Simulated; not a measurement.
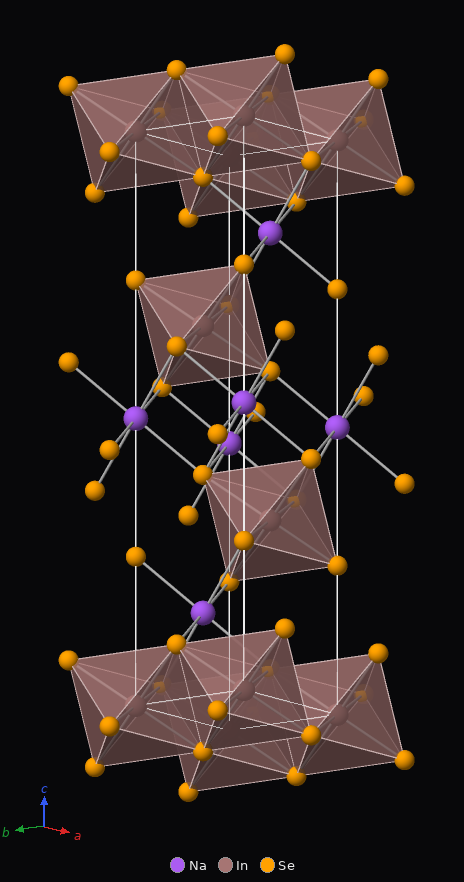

The image is a polyhedral drawing of a crystal, viewed from a general direction. One conventional unit cell is framed, with atoms on its boundary repeated. Some atoms of the next cells are drawn as well.

The cell measures a = 4.00 Å, b = 4.00 Å, c = 20.89 Å, α = 90.00°, β = 90.00°, γ = 120.00°.

Pairs joined by sticks: In–Se up to 3.41 Å, Na–Se up to 3.72 Å (cut-off distances).

The composition is NaInSe₂.

> Give the crystal system and centring.

Rhombohedral (trigonal R) lattice; the crystal system is trigonal.

> Give the space group.

R-3m (No. 166), with Na on 3b, In on 3a and Se on 6c.

> Identify the structure type.

Α-NaFeO₂ type.

> What is the coordination of In?

Each In has six Se in an octahedral arrangement at about 2.8 Å.

> Is the bonded network molecular, chain-like, layered or three-dimensional?

With all bonds counted the structure is a three-dimensional framework. Leaving out the bonds to Na, what remains is InSe2 layers parallel to (001).

> How are the polyhedra built and linked?

The polyhedra are InSe6 octahedra; they share edges.

The model was built from a structure as deposited in the Crystallography Open Database. Earlier steps of the study may have refined or changed the cell and positions. It was run through an electronic-structure code as a DFT input.

Time and hardware: the run behind this (4 atoms in its input, 2 SCF iterations) took 13 s on one thread (processor not recorded). Command: `dft run input.yaml --threads 1 --pin off --max-ram 2560MiB --backend cpu --events-out ev --progress --plain --runs-dir out`. The program was a development build.
